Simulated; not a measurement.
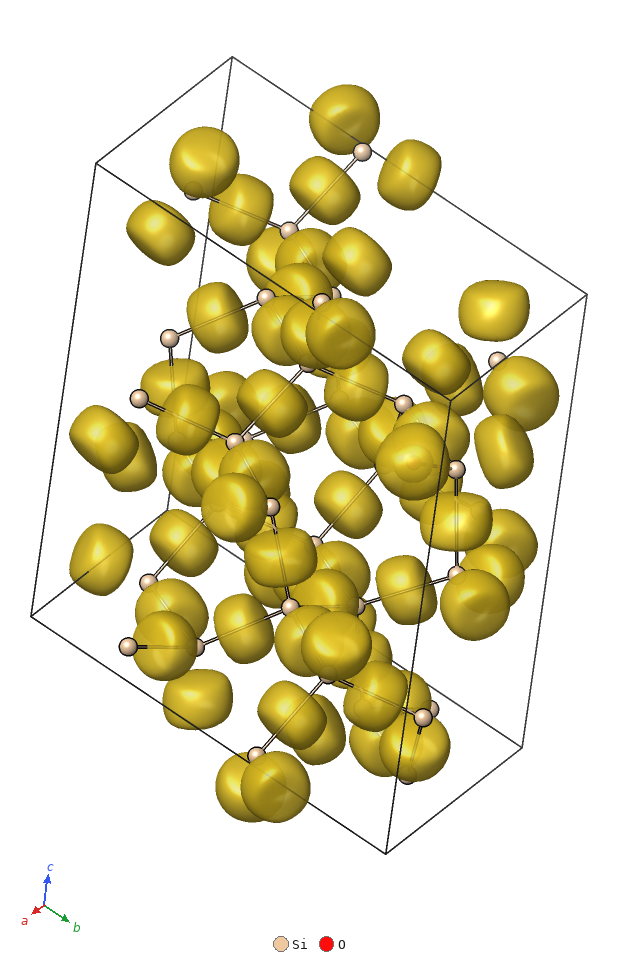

The picture shows: Si₃₂O (cell with a defect). Isosurface of the ELF at 0.75 (yellow), seen slightly off an axis. Core shells and regions of very low density are left out. Sticks mark near contacts.

Computed with DFT PBE, scalar-relativistic, plane waves, PAW.

Core electrons are frozen (PAW), and the valence fields are smoothed inside the atomic spheres.

Identify the bonds, lone pairs and shells in this picture.

Answer. At this value the surface marks out 63 regions between bonded Si–Si atoms (shared pairs) and one region on O in which the atom's valence shell and bonds are merged, counted in one cell of 33 atoms. Any copies at cell faces, edges or corners count once.

Values along some short contacts:
Si–O (1.63 Å): the ELF peaks at about 0.85 between the atoms (a short, strongly polar bond). Si–Si (2.31 Å): the ELF peaks at about 0.95 between the atoms, as expected for a covalent bond.

Does the calculation give a band gap?

Answer. It is gapped, with a Kohn–Sham gap of 0.90 eV on the k-point mesh (the band edges may lie off the mesh, which would make the gap smaller).

Cost: a run of the PBE relaxation behind this (33 atoms in its input) took 87 s of wall time on 4 threads of Intel Xeon Platinum 8488C (Sapphire Rapids), with a peak memory of 1.6 GiB. Command: `dft run input.yaml --threads 4 --pin off --max-ram 10240MiB --backend cpu --events-out ev --progress --plain --runs-dir out`. The host was shared, and the program was a development build.
